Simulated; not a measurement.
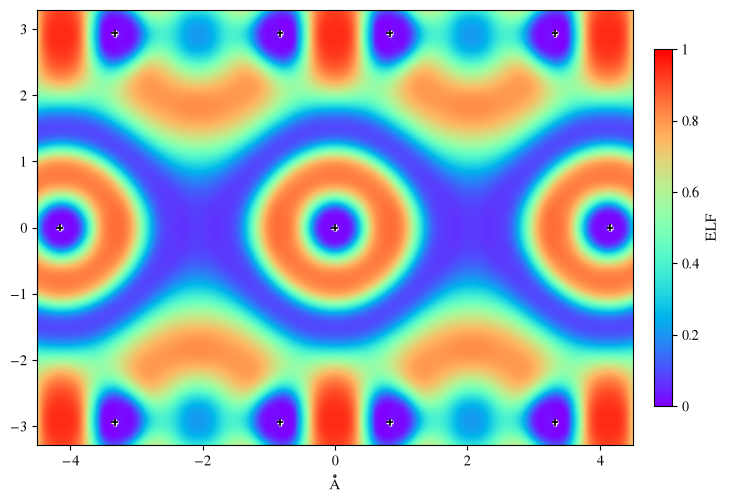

The ELF on a plane through atoms (crosses mark nuclei in the plane).

All numbers below come from DFT PBE, scalar-relativistic, plane waves, PAW.

Candidates:
A. Ti₆O₁₁ (cell with a defect), a = 5.37 Å, b = 5.54 Å, c = 8.50 Å, α = 81.18°, β = 71.57°, γ = 61.01°. Computed without spin polarisation.
B. LaB₆, a = 4.15 Å, b = 4.15 Å, c = 4.15 Å, α = 90.00°, β = 90.00°, γ = 90.00°. Space group Pm-3m; computed without spin polarisation.
C. Ga₈N₇O (cell charge +1, with a compensating background) (cell with a defect), a = 5.24 Å, b = 6.44 Å, c = 6.44 Å, α = 120.00°, β = 90.00°, γ = 90.00°. 

**Which candidate gave the map?**

Candidate B: LaB₆ on the (101) plane of the conventional cell, which holds La and B. B–B (1.66 Å): the ELF peaks at about 0.95 between the atoms. La–B (3.05 Å): the ELF peaks at about 0.55 in the valence shell of B, 0.8 Å from its nucleus, and drops to about 0.10 between the two atoms; no localised pair shows between them.

Wall-clock times: PBE cell relaxation (7 atoms), 19 s on one thread; PBE relaxation (2 runs, 16 to 17 atoms), 66 to 83 s each on 2 threads. They ran on Intel Xeon Platinum 8488C (Sapphire Rapids). The times give a sense of scale, and aren't a controlled comparison. The hosts were shared, so the times are rough. The program was a development build.
